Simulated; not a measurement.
# InSe: what the fields show

Input

```
crystal:
  lattice:
    - [0.0, -4.12475815, 0.0]
    - [-5.7418854069, -2.062379075, 0.1306417556]
    - [-2.4171919175, -2.062379075, -10.7900958884]
  atoms:
    - { symbol: In, position: [1.050882758, 0.7180600244, 0.5195882989] }
    - { symbol: In, position: [0.7249191502, 0.2836395642, 0.9271082961] }
    - { symbol: In, position: [-0.050882758, 0.7819399756, -0.0195882989] }
    - { symbol: In, position: [0.2750808498, 0.2163604358, 0.5728917039] }
    - { symbol: Se, position: [0.5091437305, 0.5471438354, 0.1065728029] }
    - { symbol: Se, position: [0.8235147917, -0.017254663, 0.6982209803] }
    - { symbol: Se, position: [0.4908562695, 0.9528561646, 0.3934271971] }
    - { symbol: Se, position: [0.1764852083, 0.517254663, 0.8017790197] }
basis:
  ecutwfc: 420
kpoints:
  mp_grid: { grid: [8, 8, 8] }
hamiltonian:
  xc: pbe
  pseudopotentials: { kind: paw, paw: { folder: soft_1 } }
scf:
  occupations: { method: gaussian, width: 0.05 }
output:
  forces: true
  stress: true
  eigenvalues: true
  write_density: true
  write_potential: true
  elf: true
  volumetric_format: npy
```

Launched as:

```sh
dft run input.yaml --threads 4 --pin off --max-ram 8192MiB --backend cpu --events-out ev --progress --plain --runs-dir out
```

Below, planes, directions and counts refer to the conventional cell (a = 4.12 Å, b = 6.10 Å, c = 11.25 Å, α = 75.90°, β = 79.43°, γ = 70.25°).

Space group P-1; a point of a scan over the structure, not its minimum; not relaxed (largest force 1.6 eV/Å); computed pressure about 2 GPa in this cell; PAW files of the earlier set (soft_1).

All numbers below come from an electronic-structure code, DFT PBE, scalar-relativistic, plane waves, PAW.

Core electrons are frozen (PAW), and the valence fields are smoothed inside the atomic spheres.

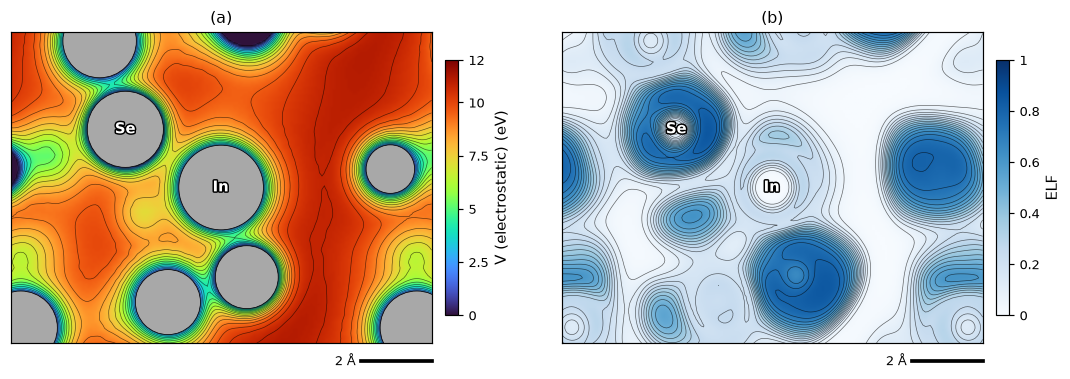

Figure 1. (a) electrostatic potential energy of an electron; (b) ELF on the (11̄0) plane of the conventional cell. Grey discs cover the atomic cores in the potential map.

> What do the fields say about this system?

The plane passes through In and Se nuclei.
Atoms just off the plane (In, 0.6 Å away and Se, 0.6 Å away) can leave unmarked features too.
The ELF also peaks beside Se, away from the bonds: lone-pair regions.
Outside the cores the potential energy rises away from the atoms and is highest about 2.3 Å from the nearest atoms; its zero is arbitrary.

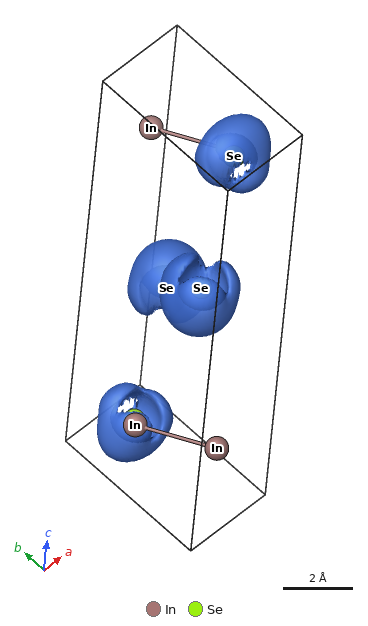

Figure 2. Isosurface of the ELF at 0.75 (blue), seen at an oblique angle. Only the valence region is drawn (cores and ρ < 0.01 e/Å³ removed). Sticks mark near contacts.

> Identify the bonds, lone pairs and shells in this picture.

The ELF exceeds this value in four regions wrapped around Se (the valence shell of each), counted in one cell of 8 atoms. Regions shared between cells count once. Profiles from the grid: In–Se (2.67 Å): the ELF is about 0.50 at the midpoint. In–In (2.83 Å): the ELF reaches about 0.55 near the midpoint.

> Does the calculation make it a metal, or give it a gap?

It is gapped, with a Kohn–Sham gap of 0.85 eV at the computed k-points, an upper bound to the gap of this method.

The PBE single point behind this (8 atoms in its input) took 44 s on 4 threads of Intel Xeon 6975P-C (Granite Rapids), with a peak memory of 2.8 GiB. The host was shared, and the program was a development build.
